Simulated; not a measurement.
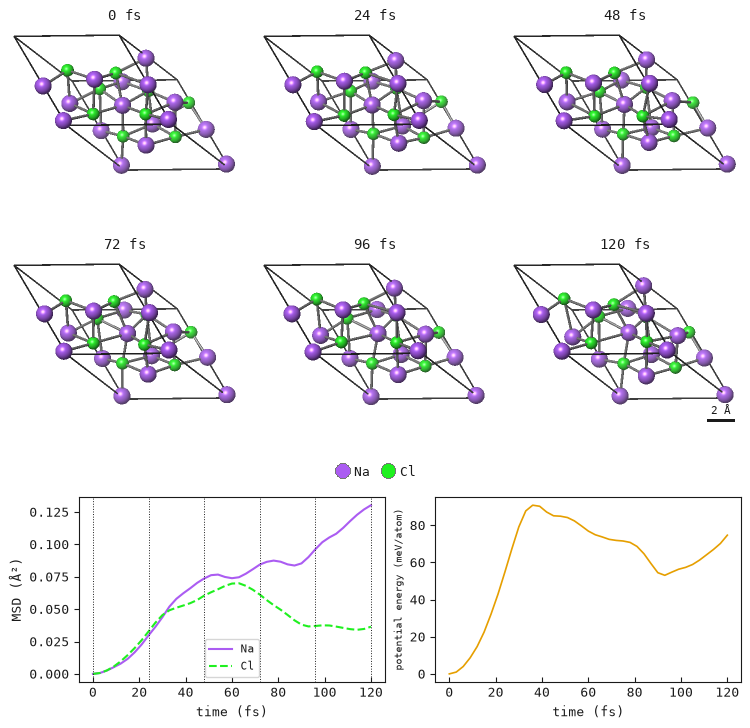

Molecular dynamics of NaCl with an interstitial Cl (17 atoms in the cell), 120 fs long. Frames and the history of the run. The picture is a ball-and-stick view of the reduced simulation cell, seen from a free direction. Bonds to atoms that aren't drawn are left out. Lengths and directions refer to the drawn axes.

Method: DFT PBE, scalar-relativistic, plane waves, PAW. Run with plane-wave cutoff 420 eV; k-point mesh 2 × 2 × 2; Fermi-Dirac smearing 0.02 eV; spin collinear; low-accuracy preset; Langevin thermostat (NVT); set temperature 900 K; time step 3 fs; friction 0.05 per fs.

Input
```yaml
accuracy: low
crystal:
  lattice:
    - [0.0, 5.685, 5.685]
    - [5.685, 0.0, 5.685]
    - [5.685, 5.685, 0.0]
  atoms:
    - { symbol: Na, position: [0.0027743, 0.00403631, 0.05205818] }
    - { symbol: Cl, position: [0.25691753, 0.2584804, 0.23382171] }
    - { symbol: Na, position: [0.00127483, 0.00251334, 0.4421173] }
    - { symbol: Cl, position: [0.25714054, 0.25840751, 0.75008377] }
    - { symbol: Na, position: [0.01548967, 0.53094099, -0.02335518] }
    - { symbol: Cl, position: [0.26522941, 0.74750491, 0.2433398] }
    - { symbol: Na, position: [0.00369544, 0.47963532, 0.50787432] }
    - { symbol: Cl, position: [0.33838651, 0.67911241, 0.74086361] }
    - { symbol: Na, position: [0.5284953, 0.0156763, -0.02213615] }
    - { symbol: Cl, position: [0.74658566, 0.26517008, 0.24383771] }
    - { symbol: Na, position: [0.47755963, 0.00382526, 0.50877068] }
    - { symbol: Cl, position: [0.6830774, 0.33417873, 0.74098232] }
    - { symbol: Na, position: [0.50675509, 0.50572707, 0.020122] }
    - { symbol: Cl, position: [0.75771186, 0.75837181, 0.246791] }
    - { symbol: Na, position: [0.50739615, 0.50634211, 0.46610111] }
    - { symbol: Cl, position: [0.75703494, 0.7577659, 0.73765063] }
    - { symbol: Cl, position: [0.01464575, 0.00967115, 0.73754489] }
magnetization:
  spin_polarized: true
basis:
  ecutwfc: 420.0
kpoints:
  mp_grid: { grid: [2, 2, 2] }
hamiltonian:
  xc: pbe
scf:
  occupations: { method: fermi_dirac, width: 0.02 }
  lower_state_search: "off"
md:
  timestep: 3.0
  n_steps: 40
  ensemble: nvt_langevin
  temperature: 900.0
  initial_velocities: maxwell_boltzmann
  seed: 518444
  friction: 0.05
```

Launched with:
```bash
dft run input.yaml --threads 2 --pin off --max-ram 5120MiB --backend cpu --events-out ev --progress --plain --runs-dir out
```

Q: What do the frames and curves show?

A: In the second half of the run the atoms are, in the root-mean-square, this far from where they began (common drift taken out): Na 0.31 Å, Cl 0.22 Å. That is small against the typical shortest distance between atoms in the first frame, about 2.6 Å: the atoms vibrate about their sites and the arrangement holds. The mean temperature in the second half is 858 K (standard deviation 137 K). The potential energy in the second half lies on average 65.6 meV per atom above the first frame.

Limits of the set-up: the k-point mesh may be coarse for a cell with partly filled bands; the program's low-accuracy preset was used; the periodic images lie only 8.0 Å apart, so the values are limited by the cell's size.

The run took 8.7 min on 2 threads of AMD EPYC 7571, with other jobs on the host, peak memory 0.95 GiB.
